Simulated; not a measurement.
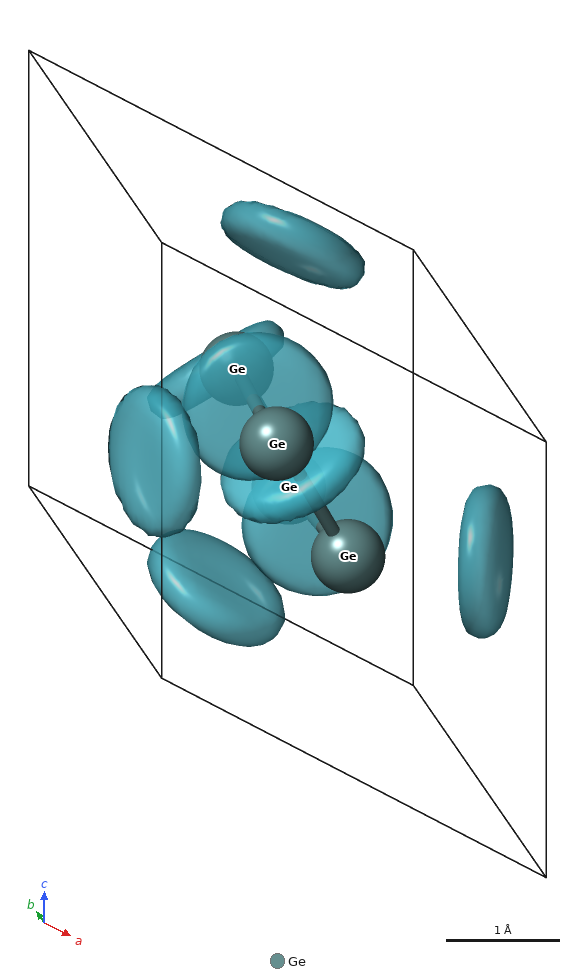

Ge. Isosurface of the ELF at 0.65 (cyan), seen slightly off an axis. Only the valence region is drawn (cores and ρ < 0.01 e/Å³ removed). Sticks mark near contacts.

Space group P2₁; a cell that goes back to a database of computed crystals (as listed there, or changed since), not necessarily the ambient phase.

All numbers below come from DFT PBEsol, scalar-relativistic, plane waves, PAW.

Core electrons are frozen (PAW), and the valence fields are smoothed inside the atomic spheres.

### Identify the bonds, lone pairs and shells in this picture.

At this value the surface marks out eight regions between bonded Ge–Ge atoms (shared pairs), counted in one cell of 4 atoms. Regions shared between cells count once. Profiles from the grid: Ge–Ge (2.45 Å): the ELF peaks at about 0.75 between the atoms (a covalent bond).

Timing: the PBEsol single point behind this (4 atoms in its input) took 45 s of wall time on 2 threads of AMD EPYC 7R43 (Zen 3), with a peak memory of 1 GiB. The host was shared with other jobs. The program was a development build.
